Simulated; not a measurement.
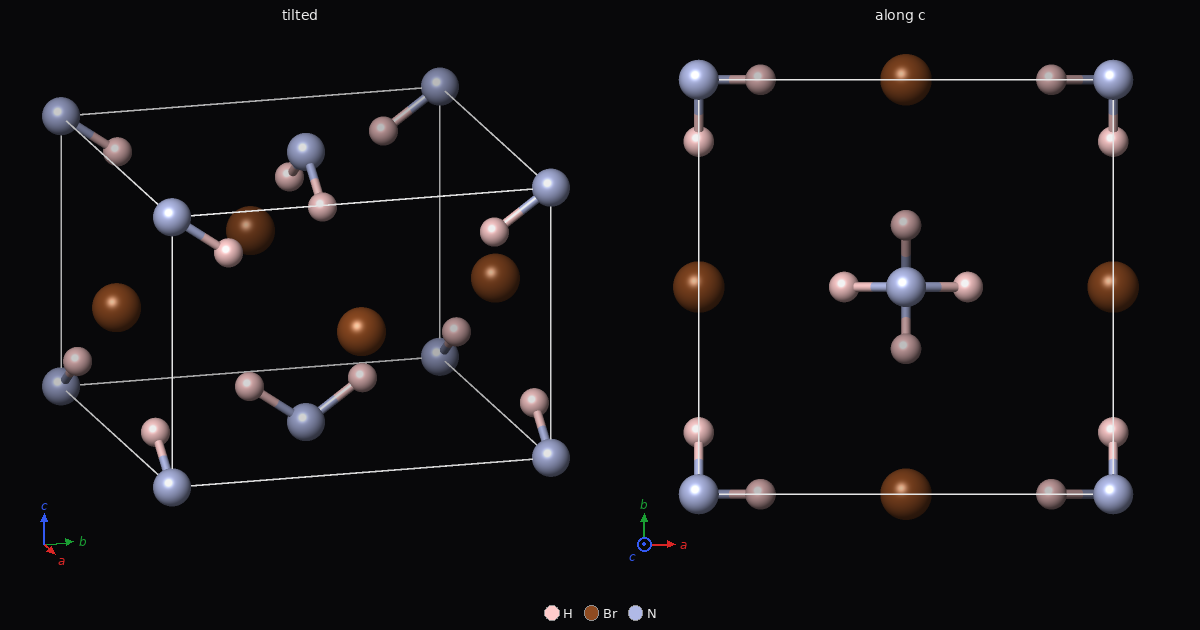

Ball-and-stick drawing of the structure, looking slightly off an axis and along the c axis. The lines enclose the conventional unit cell; boundary atoms appear with their images.

H4BrN, space group P4/nmm (No. 129), a = 5.663 Å, b = 5.663 Å, c = 4.021 Å, α = 90.00°, β = 90.00°, γ = 90.00°. Origin of the cell: a structure listed in the Materials Project. Earlier steps of the study may have refined or changed the cell and positions. It was run through an electronic-structure code as a DFT input.

This one geometry was computed with an electronic-structure code (DFT, plane waves, PAW) at five levels of theory: PBE with spin-orbit coupling, HSE06, PBE0, PBE and r2SCAN.

### Which level gives the highest pressure at this volume, and what does that say about its equilibrium volume?

Highest: PBE with spin-orbit coupling (2.6 GPa) and PBE (2.6 GPa), which points to the largest equilibrium volume. Lowest, with the smallest volume: HSE06 (0.9 GPa), PBE0 (0.8 GPa) and r2SCAN (0.5 GPa). Levels within 0.5 GPa of each other can't be told apart.

### How does the band gap change with the level of theory?

PBE with spin-orbit coupling: a gap of 4.27 eV, direct; PBE: a gap of 4.37 eV, direct; r2SCAN: a gap of 4.95 eV, direct; HSE06: a gap of 5.60 eV, direct; PBE0: a gap of 6.30 eV, direct.

### Collect the results in a table.

| level | cutoff (eV) | k-mesh of the run's cell | gap (eV) | pressure (GPa) |
| --- | --- | --- | --- | --- |
| PBE with spin-orbit coupling | 420 | 4×4×6 | 4.27 | 2.6 |
| HSE06 | 420 | 4×4×4 | 5.60 | 0.9 |
| PBE0 | 420 | 4×4×4 | 6.30 | 0.8 |
| PBE | 420 | 4×4×6 | 4.37 | 2.6 |
| r2SCAN | 500 | 4×4×6 | 4.95 | 0.5 |

Gaps are taken on the k-mesh or band path of each run.

Run times: 5 timed runs behind this (inputs of 12 atoms) took 16 to 82 s of wall time each (median 31 s), on one NVIDIA H100 GPU, with 2 threads of AMD EPYC 7R13 (Zen 3). For example: r2SCAN single point, 16 s; PBE band structure, 17 s; PBE0 single point, 42 s; HSE06 single point, 82 s. This isn't a like-for-like benchmark. The hosts were shared with other jobs. The program was a development build.
